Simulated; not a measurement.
# Single-point calculation, with input and output: Ti (part 2 of 2)

The same run, continued: Ti (slab, 16 atoms in the cell); DFT PBE+D3(BJ), scalar-relativistic, plane waves, PAW, no spin polarisation; cutoff 420 eV, 4×4×1 k-mesh, Gaussian smearing of 0.1 eV. The structure derives from an entry of the Crystallography Open Database. It belongs to a series of runs on one base structure; here: the slab at its places in the relaxed adsorbed structure.

Geometry of the input (Å; fractional positions):
```
5.7103  0.0000  0.0000
0.0000  5.7103  0.0000
0.0000  0.0000  24.0567
Ti 0.2500  0.2500  0.3325
Ti 0.2500  0.7500  0.3325
Ti 0.7500  0.2500  0.3325
Ti 0.7500  0.7500  0.3325
Ti 0.5000  0.5000  0.4165
Ti 0.5000  0.0000  0.4165
Ti 0.0000  0.5000  0.4165
Ti 0.0000  0.0000  0.4165
Ti 0.7496  0.7502  0.5005
Ti 0.7521  0.2502  0.5068
Ti 0.2485  0.7498  0.5029
Ti 0.2497  0.2498  0.5005
Ti 0.0109  -0.0004  0.5868
Ti 0.0111  0.5004  0.5868
Ti 0.4861  0.0050  0.5859
Ti 0.4861  0.4952  0.5859
```

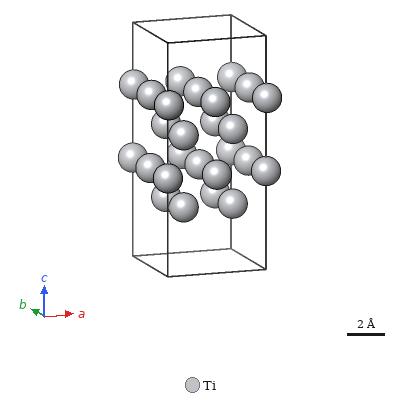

The structure as given in the input (spheres-only view of the cell of the calculation, with the vacuum cut short, seen slightly off an axis).

Output, continued:
```
SCF iter   1: F=—  HF=-39993.914954 eV  |F-HF|=—  |Δ(HF+E_count)|=         —  Δρ=3.05e-3  dr2=2.72e-1  ethr=1.77e-3  p=0.001 e·Å  D=2.78e-4 V/Å  ΔV_dip=-0.01 eV  dr2_dipole=2.52e-2  V_vac-E_F(+/−)=3.77/3.78 eV  ⟨swp⟩=9.4  Hψ=5378  notcnv=0
efield: sawtooth ramp at fractional position 0.9397 (placed from the atoms, in the widest stretch of the axis that holds none; the zero of the levels goes with the place), width 0.0400; the density the first Hamiltonian is built on has a dipole p = 0.001 e·Å; the dipole correction subtracts the counter field D = 2.78e-4 V/Å, which shifts the + side's vacuum level by -0.01 eV against the − side's; the planar-averaged density in the ramp window peaks in size at 2.2e-5 e/Å³
preconditioner: auto → LDOS  [metal: Δε(μ)=0.019 eV  Ē_g=2.173 eV  σ=0.100 eV  W_gap=0.11  n_scr=120 (ndim 8)  ℏωp=10.6 eV  f_vac=0.572  D(μ)=40.79/eV (n_scr^D=378)  β→1.0]
SCF iter   2: F=—  HF=-39993.907646 eV  |F-HF|=—  |Δ(HF+E_count)|=   7.31e-3  Δρ=1.84e-3  dr2=6.54e-2  ethr=1.41e-4  p=0.001 e·Å  D=1.97e-4 V/Å  ΔV_dip=-0.00 eV  dr2_dipole=3.65e-4  V_vac-E_F(+/−)=3.99/4.00 eV  ⟨swp⟩=2.1  Hψ=1808  notcnv=0  defer=11
SCF iter   3: F=—  HF=-39993.913016 eV  |F-HF|=—  |Δ(HF+E_count)|=   5.37e-3  Δρ=6.63e-4  dr2=1.30e-2  ethr=3.41e-5  p=0.002 e·Å  D=4.45e-4 V/Å  ΔV_dip=-0.01 eV  dr2_dipole=2.43e-4  V_vac-E_F(+/−)=4.01/4.02 eV  ⟨swp⟩=2.0  Hψ=1463  notcnv=0  defer=11
SCF iter   4: F=—  HF=-39993.912094 eV  |F-HF|=—  |Δ(HF+E_count)|=   9.22e-4  Δρ=2.65e-4  dr2=2.88e-3  ethr=6.75e-6  p=0.002 e·Å  D=4.83e-4 V/Å  ΔV_dip=-0.01 eV  dr2_dipole=2.14e-4  V_vac-E_F(+/−)=4.03/4.05 eV  ⟨swp⟩=2.0  Hψ=1437  notcnv=0  defer=11
SCF iter   5: F=—  HF=-39993.912048 eV  |F-HF|=—  |Δ(HF+E_count)|=   4.58e-5  Δρ=1.09e-4  dr2=3.74e-4  ethr=1.50e-6  p=0.003 e·Å  D=6.61e-4 V/Å  ΔV_dip=-0.02 eV  dr2_dipole=1.56e-5  V_vac-E_F(+/−)=4.06/4.07 eV  ⟨swp⟩=2.0  Hψ=1256  notcnv=0  defer=11
SCF iter   6: F=—  HF=-39993.912159 eV  |F-HF|=—  |Δ(HF+E_count)|=   1.11e-4  Δρ=7.23e-5  dr2=1.37e-4  ethr=1.95e-7  p=0.003 e·Å  D=8.05e-4 V/Å  ΔV_dip=-0.02 eV  dr2_dipole=3.72e-6  V_vac-E_F(+/−)=4.07/4.09 eV  ⟨swp⟩=2.2  Hψ=1478  notcnv=0  defer=11
SCF iter   7: F=—  HF=-39993.912173 eV  |F-HF|=—  |Δ(HF+E_count)|=   1.38e-5  Δρ=2.95e-5  dr2=1.83e-5  ethr=7.16e-8  p=0.004 e·Å  D=9.15e-4 V/Å  ΔV_dip=-0.02 eV  dr2_dipole=1.76e-7  V_vac-E_F(+/−)=4.07/4.10 eV  ⟨swp⟩=2.0  Hψ=1407  notcnv=0  defer=11
SCF iter   8: F=—  HF=-39993.912041 eV  |F-HF|=—  |Δ(HF+E_count)|=   1.31e-4  Δρ=1.68e-5  dr2=7.26e-6  ethr=9.55e-9  p=0.004 e·Å  D=9.99e-4 V/Å  ΔV_dip=-0.02 eV  dr2_dipole=9.89e-7  V_vac-E_F(+/−)=4.08/4.10 eV  ⟨swp⟩=2.7  Hψ=1499  notcnv=0  defer=4
SCF iter   9: F=—  HF=-39993.912042 eV  |F-HF|=—  |Δ(HF+E_count)|=   1.13e-6  Δρ=5.75e-6  dr2=1.23e-6  ethr=3.78e-9  p=0.004 e·Å  D=1.03e-3 V/Å  ΔV_dip=-0.02 eV  dr2_dipole=2.01e-7  V_vac-E_F(+/−)=4.08/4.10 eV  ⟨swp⟩=2.0  Hψ=1254  notcnv=0  defer=4
SCF iter  10: F=—  HF=-39993.912043 eV  |F-HF|=—  |Δ(HF+E_count)|=   4.27e-7  Δρ=2.65e-6  dr2=1.91e-7  ethr=6.41e-10  p=0.005 e·Å  D=1.06e-3 V/Å  ΔV_dip=-0.03 eV  dr2_dipole=2.29e-8  V_vac-E_F(+/−)=4.08/4.10 eV  ⟨swp⟩=2.0  Hψ=1451  notcnv=0  defer=4
SCF iter  11: F=-39993.912043 eV  HF=-39993.912043 eV  |F-HF|=1.86e-8  |Δ(HF+E_count)|=   6.07e-8  Δρ=1.57e-6  dr2=5.14e-8  ethr=5.21e-11  p=0.005 e·Å  D=1.07e-3 V/Å  ΔV_dip=-0.03 eV  dr2_dipole=4.36e-9  V_vac-E_F(+/−)=4.08/4.10 eV  ⟨swp⟩=15.4  Hψ=4528  notcnv=0
SCF 1 converged in 11 iterations: F = -39993.912043 eV  dr2 = 5.14e-8
  greatest PAW one-centre occupation: 0.999 electrons in one spin orbital (limit 2), on the Ti atom at site 10 (counted from 0), in its partial waves of l = 0
SCF converged after 11 iterations
Free energy (F): -39993.912043 eV
Harris-Foulkes:  -39993.912043 eV  (|F-HF|=1.86e-8)
Internal energy: -39993.704933 eV  (E = F + TS)
E sigma→0 (E₀):  -39993.808488 eV
Entropy (-TS):   -0.207110 eV (-12.944 meV/atom)
Fermi energy:    2.195655 eV
Dipole field:    D = 0.001026 V/Å  (p = 0.004446 e·Å, saw-weighted, corrected)
Work function:   Φ+ = 4.0759 eV   Φ− = 4.1006 eV
Levels:          The Fermi level and band energies are counted from a zero that moves with the ramp; work functions are not
--- Per-component energies (eV) ---
  E_band       = -4638.371416
  E_kinetic    = 4354.843511
  E_local      = -195449.279533  (includes V_loc(G=0)·N_el)
  E_nonlocal   = 140.320469
  E_hartree    = 95498.755199
  E_xc         = -1550.949709
  E_vxc        = -1939.435196  (∫ρ·V_xc dr)
  E_paw        = -16766.371411  (= ΣΔE_a)
  E_vpaw       = -2742.356600  (= ΣTr[D̂ρ^β])
  E_aug_tail   = 0.001872  (compensation charges beyond the density's cutoff)
  E_efield     = 0.000002  (sawtooth field / dipole correction)
  E_vefield    = 0.000819  (∫n·V_field dr)
  E_ewald      = 73786.071663
  E_disp       = -7.096995  (pairwise vdW)
  E_smearing   = -0.207110  (= −TS)
  E_closure    = -0.000000  (closes the sum)
  Σ components = -39993.912043   (vs F -39993.912043, Δ=0.00e0)
--- Forces (eV/Å), atoms counted from 1 ---
  atom   1  Ti     0.00492036     0.00001573     0.41703348
  atom   2  Ti    -0.00189106     0.00008552     0.51571768
  atom   3  Ti    -0.00515108    -0.00021153     0.45292899
  atom   4  Ti     0.00112377     0.00006905     0.42915535
  atom   5  Ti     0.06728261    -0.01520408    -0.51183987
  atom   6  Ti     0.06705831     0.01479168    -0.51200958
  atom   7  Ti    -0.07283902    -0.01465916    -0.54535102
  atom   8  Ti    -0.07239440     0.01435378    -0.54602907
  atom   9  Ti    -0.02364063    -0.00100832     0.88165763
  atom  10  Ti    -0.04447130    -0.00158695     0.10130350
  atom  11  Ti     0.02280831     0.00525244     0.26106817
  atom  12  Ti    -0.00819820     0.00204804     0.60656918
  atom  13  Ti    -0.28746623     0.04663546    -0.43369579
  atom  14  Ti    -0.29303793    -0.04814264    -0.43321743
  atom  15  Ti     0.32079633    -0.28598493    -0.34451645
  atom  16  Ti     0.32509394     0.28354568    -0.33864163
  max |Σ_I F_I| component: 1.33e-4 eV/Å
--- Band table (eV; the first three rows and the last of 10) ---
  k-point 0: bands = ["-54.5956", "-54.5915", "-54.5365", "-54.5339", "-54.5315", "-54.5220", "-54.4853", "-54.4719", "-54.3458", "-54.2787", "-54.2613", "-54.2545", "-54.2545", "-54.2294", "-54.2045", "-54.1901", "-31.0950", "-31.0747", "-31.0724", "-31.0701", "-31.0389", "-31.0373", "-31.0211", "-31.0187", "-31.0095", "-31.0085", "-31.0067", "-30.9912", "-30.9901", "-30.9798", "-30.8507", "-30.8406", "-30.7668", "-30.7645", "-30.7332", "-30.7123", "-30.7107", "-30.7034", "-30.6353", "-30.6132", "-30.6092", "-30.6060", "-30.5997", "-30.5872", "-30.5759", "-30.5520", "-30.5504", "-30.5442", "-30.5219", "-30.4809", "-30.4679", "-30.4148", "-30.4089", "-30.4058", "-30.3980", "-30.3908", "-30.3873", "-30.3280", "-30.3244", "-30.3240", "-30.3226", "-30.3200", "-30.2827", "-30.2756", "-3.4581", "-2.2521", "-0.9818", "-0.4711", "-0.2477", "-0.2453", "-0.2371", "-0.2363", "-0.1779", "-0.1704", "0.4450", "0.4609", "0.4633", "0.4720", "0.4768", "0.4911", "0.5841", "0.6526", "0.6567", "1.0902", "1.4241", "1.4353", "1.8328", "1.8511", "1.8565", "1.8597", "1.9542", "2.0893", "2.2201", "2.2908", "2.2952", "2.3012", "2.3231", "2.6451", "2.6862", "2.6916", "2.7169", "2.7494", "2.7553", "2.7762", "2.8465", "2.8804", "2.8809", "2.9294", "3.2067", "3.2149", "3.2230", "3.2343", "3.3262", "3.3337", "3.6862", "3.7004"]
  k-point 1: bands = ["-54.5871", "-54.5830", "-54.5430", "-54.5405", "-54.5291", "-54.5147", "-54.4921", "-54.4791", "-54.3374", "-54.2854", "-54.2660", "-54.2508", "-54.2472", "-54.2242", "-54.2119", "-54.1960", "-31.0795", "-31.0538", "-31.0425", "-31.0264", "-31.0185", "-31.0171", "-31.0044", "-31.0026", "-30.9974", "-30.9905", "-30.9755", "-30.9723", "-30.9630", "-30.9545", "-30.8648", "-30.8552", "-30.7428", "-30.7415", "-30.7333", "-30.7232", "-30.7159", "-30.7063", "-30.6792", "-30.6738", "-30.6047", "-30.6011", "-30.5990", "-30.5893", "-30.5833", "-30.5665", "-30.5642", "-30.5584", "-30.5322", "-30.4777", "-30.4614", "-30.4543", "-30.4255", "-30.4131", "-30.4115", "-30.3868", "-30.3812", "-30.3766", "-30.3548", "-30.3459", "-30.3284", "-30.3099", "-30.3010", "-30.2836", "-3.1216", "-1.9415", "-1.0143", "-0.7002", "-0.4045", "-0.2073", "-0.0201", "-0.0136", "0.0036", "0.0138", "0.2361", "0.6256", "0.6327", "0.6514", "0.6688", "0.7337", "0.7617", "0.7883", "0.7959", "1.2224", "1.4021", "1.4220", "1.4819", "1.6032", "1.6143", "1.9319", "1.9913", "2.1101", "2.1174", "2.1601", "2.1650", "2.1947", "2.2562", "2.3056", "2.3133", "2.3826", "2.6469", "2.6513", "2.6740", "2.8388", "2.9185", "2.9811", "2.9871", "3.0018", "3.1950", "3.3229", "3.3469", "3.3624", "3.3712", "3.4016", "3.5026", "3.5255"]
  k-point 2: bands = ["-54.5714", "-54.5646", "-54.5594", "-54.5584", "-54.5173", "-54.5041", "-54.5003", "-54.4935", "-54.3226", "-54.3026", "-54.2598", "-54.2539", "-54.2297", "-54.2295", "-54.2138", "-54.2072", "-31.0524", "-31.0439", "-31.0244", "-31.0124", "-31.0023", "-30.9924", "-30.9834", "-30.9801", "-30.9718", "-30.9685", "-30.9616", "-30.9474", "-30.8818", "-30.8743", "-30.8433", "-30.8258", "-30.7961", "-30.7958", "-30.7912", "-30.7838", "-30.6900", "-30.6890", "-30.6791", "-30.6786", "-30.6346", "-30.6324", "-30.5943", "-30.5860", "-30.5842", "-30.5736", "-30.5606", "-30.5507", "-30.4995", "-30.4948", "-30.4943", "-30.4899", "-30.4417", "-30.4334", "-30.4306", "-30.4247", "-30.4105", "-30.4044", "-30.3724", "-30.3665", "-30.3226", "-30.3176", "-30.2903", "-30.2871", "-2.2078", "-2.2056", "-1.1654", "-1.1552", "-0.1004", "-0.0982", "0.2782", "0.2879", "0.2919", "0.3073", "0.4188", "0.4204", "0.7513", "0.7557", "0.7582", "0.7712", "1.0725", "1.0806", "1.2464", "1.2493", "1.2566", "1.2605", "1.3528", "1.4109", "1.4125", "1.4180", "1.5820", "1.6548", "2.0401", "2.0443", "2.1247", "2.1417", "2.2157", "2.2423", "2.6029", "2.6104", "2.6371", "2.6442", "2.6467", "2.7166", "2.9988", "3.0126", "3.1496", "3.1600", "3.2219", "3.2752", "3.2763", "3.3120", "3.5074", "3.5308", "3.5867", "3.5987"]
  k-point 9: bands = ["-54.5477", "-54.5454", "-54.5453", "-54.5435", "-54.5326", "-54.5301", "-54.5176", "-54.5077", "-54.3083", "-54.2764", "-54.2689", "-54.2628", "-54.2415", "-54.2414", "-54.2132", "-54.2069", "-30.9966", "-30.9812", "-30.9659", "-30.9583", "-30.9521", "-30.9501", "-30.9318", "-30.9288", "-30.8846", "-30.8691", "-30.8441", "-30.8332", "-30.8278", "-30.8267", "-30.8191", "-30.8145", "-30.8141", "-30.8076", "-30.8066", "-30.8023", "-30.7983", "-30.7765", "-30.7434", "-30.7417", "-30.6705", "-30.6664", "-30.6656", "-30.6586", "-30.6010", "-30.5957", "-30.5696", "-30.5580", "-30.5248", "-30.5224", "-30.5184", "-30.5144", "-30.4496", "-30.4446", "-30.4377", "-30.4358", "-30.4276", "-30.4108", "-30.4015", "-30.3974", "-30.3615", "-30.3566", "-30.3255", "-30.3206", "-1.1943", "-1.1758", "-1.1734", "-1.1613", "-0.1791", "-0.1722", "-0.1648", "-0.1553", "0.7480", "0.8034", "0.8104", "0.8138", "0.8506", "0.8571", "0.8662", "0.9179", "1.5879", "1.5926", "1.6172", "1.6602", "1.7157", "1.7164", "1.7371", "1.7477", "1.7555", "1.7860", "1.7977", "1.8093", "1.8263", "1.8324", "1.8491", "1.8607", "1.9046", "1.9162", "1.9608", "1.9623", "2.1268", "2.1480", "2.2494", "2.2689", "2.9463", "2.9708", "3.0077", "3.0896", "3.1544", "3.1554", "3.1609", "3.1614", "3.1631", "3.1919", "3.2747", "3.3505"]
```

Results in brief:

- outcome: converged
- electrons treated: 192
- free energy: −39993.9120 eV
- work function, top face: 4.08 eV
- work function, bottom face: 4.10 eV
- Fermi energy: 2.196 eV
- gap on the k-point mesh: none (metallic)
- work function (upper face): 4.08 eV
- largest force (length of the vector): 0.882 eV/Å
- hardware: 4 threads of Arm Neoverse V2, 24 GiB of memory available, shared host
- wall time: 21 s (CPU time 82 s)
- peak memory: 2 GiB
